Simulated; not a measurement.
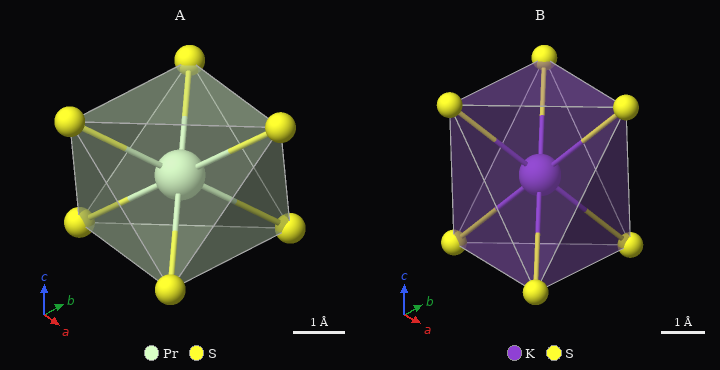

Coordination polyhedra in KPrS2 (R-3m). Continuous shape measures are computed against ideal polyhedra (0 is ideal; above about 3 the distortion is strong). Source: a calculation's input that goes back to an entry of the Crystallography Open Database (an earlier step may have relaxed or displaced it).

Name each polyhedron.

A. PrS6: a slightly distorted octahedron (coordination number 6, S = 0.29; next best trigonal prism, S = 16.5); mean bond 2.86 Å.
B. KS6: a clearly distorted octahedron (coordination number 6, S = 1.11; next best trigonal prism, S = 14.6); mean bond 3.22 Å.

Time and hardware: the calculation behind this took 4.4 min (wall time) on one thread of Intel Xeon 6975P-C (Granite Rapids). Shared host; development build.
